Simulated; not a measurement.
```cif
data_structure
_symmetry_space_group_name_H-M 'P 1'
_symmetry_Int_Tables_number 1
_cell_length_a 5.1898
_cell_length_b 5.1898
_cell_length_c 6.8318
_cell_angle_alpha 90.000
_cell_angle_beta 90.000
_cell_angle_gamma 120.000
_cell_volume 159.35
loop_
_atom_site_label
_atom_site_type_symbol
_atom_site_fract_x
_atom_site_fract_y
_atom_site_fract_z
_atom_site_occupancy
In1 In 0.00000 0.00000 0.00000 1
In2 In 0.00000 0.00000 0.50000 1
In3 In 0.33333 0.66667 0.75000 1
In4 In 0.66667 0.33333 0.25000 1
Bi1 Bi 0.33333 0.66667 0.25000 1
Bi2 Bi 0.66667 0.33333 0.75000 1
```

Space group P6₃/mmc; changed on purpose from its base cell (biaxial strain in the a-b plane, c and atoms relaxed: -4.5 %); computed pressure about 3 GPa in this cell.

Level of theory: DFT PBEsol, scalar-relativistic, plane waves, PAW.

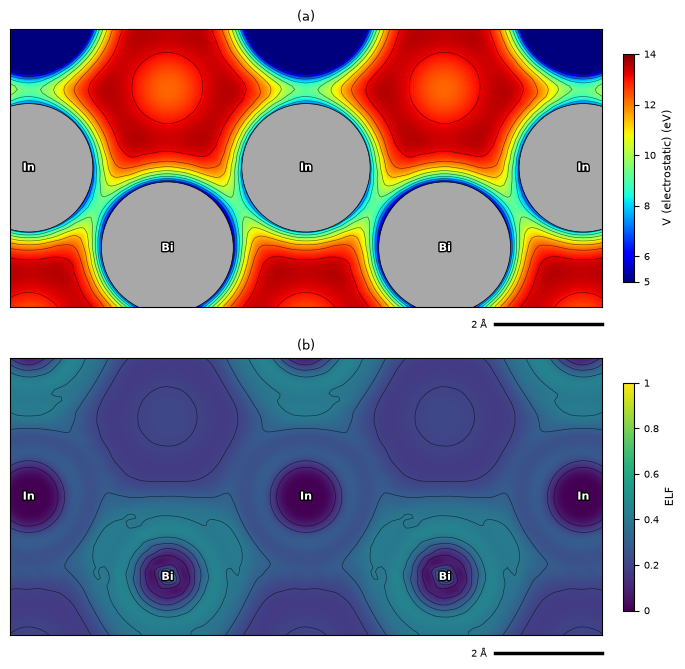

In2Bi. (a) electrostatic potential (local pseudopotential plus Hartree) felt by an electron; (b) electron localisation function on the (001) plane of the conventional cell. Grey discs cover the atomic cores in the potential map.

Core electrons are frozen (PAW), and the valence fields are smoothed inside the atomic spheres.

> Interpret the plot.

The section cuts through In and Bi sites.
In–Bi (3.00 Å): the ELF is about 0.40 at the midpoint.
Outside the cores the potential energy rises away from the atoms and is highest about 2.0 Å from the nearest atoms; its zero is arbitrary.

> Does the calculation make it a metal, or give it a gap?

It has no gap at the Fermi level in this calculation.

Time and hardware: the PBEsol cell relaxation behind this (6 atoms in its input) took 2.1 min of wall time on one thread of Arm Neoverse V2, with a peak memory of 0.7 GiB. Launch command: `dft run input.yaml --threads 1 --pin off --max-ram 2560MiB --backend cpu --events-out ev --progress --plain --runs-dir out`. The host was shared, and the program was a development build.
